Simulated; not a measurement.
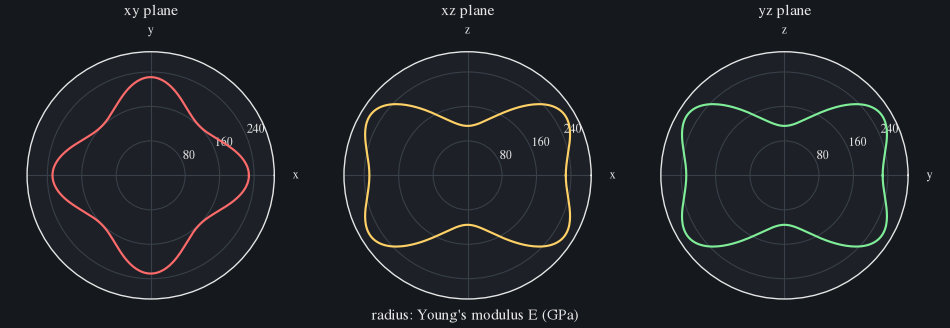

Calculation: elastic stress-strain coefficients at zero temperature from small strains of the given cell, Voigt order xx yy zz yz xz xy, Cartesian axes of the cell vectors; plane waves with PAW datasets, Γ-centred k mesh. Level: LDA, no spin polarisation.

```csv
setting,value
wave cutoff,420 eV
k mesh,16×16×12
occupations,Fermi–Dirac
smearing width,0.15 eV
ions,relaxed
strain amplitude,0.005
```

The given structure:
```yaml
crystal:
  lattice:
    - [2.81021, 0.00000, 0.00000]
    - [0.00000, 2.81021, 0.00000]
    - [0.00000, 0.00000, 3.44312]
  atoms:
    - { symbol: Zn, position: [0.50000, 0.50000, 0.50000] }
    - { symbol: Pt, position: [0.00000, 0.00000, 0.00000] }
```

Young's modulus as a function of direction in the xy, xz and yz planes for ZnPt, space group P4/mmm (No. 123).

Over all directions E runs from 115 to 266 GPa, a ratio of 2.3. E is 228 GPa along x, 228 GPa along y and 115 GPa along z, and 216 GPa along the body diagonal x + y + z. The Hill averages are K = 221 GPa and G = 78 GPa, Poisson's ratio 0.34; K/G = 2.84, above Pugh's empirical 1.75, a sign of ductile behaviour in a metal.

Keep in mind: metal sensitive to the k mesh.

Timing: the LDA elastic-constant run behind this (2 atoms in its input) took 4.3 min of wall time on one thread of Arm Neoverse V1, with a peak memory of 0.69 GiB. Launch command: `dft run input.yaml --threads 1 --pin off --max-ram 3072MiB --backend cpu --events-out ev --progress --plain --runs-dir out`. The host was shared, and the program was a development build.
